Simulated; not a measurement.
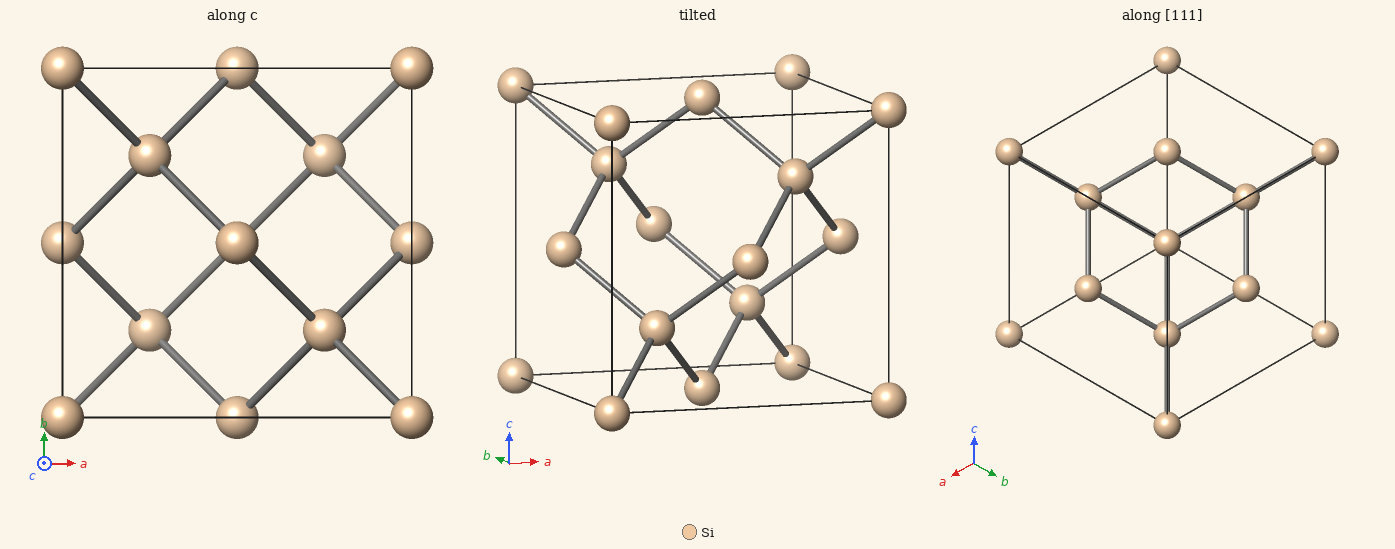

The figure gives a ball-and-stick picture of the atoms, viewed along the c axis, slightly off an axis and along [111]. The lines enclose the conventional unit cell; boundary atoms appear with their images.

Bonding distances used: Si–Si up to 2.58 Å (cut-off distances).

Question: How many atoms does the box hold, once sharing is allowed for?

Answer: 8 (silicon), counting shared atoms by their share.

Question: To which lattice type does it belong?

Answer: Face-centred cubic.

Question: Name the structure type.

Answer: Diamond.

Question: What extended units do the bonds make?

Answer: The bonds build a three-dimensional framework.

The cell started as a measured structure from the Crystallography Open Database. Earlier steps of the study may have refined or changed the cell and positions. It was run through an electronic-structure code as a DFT input.
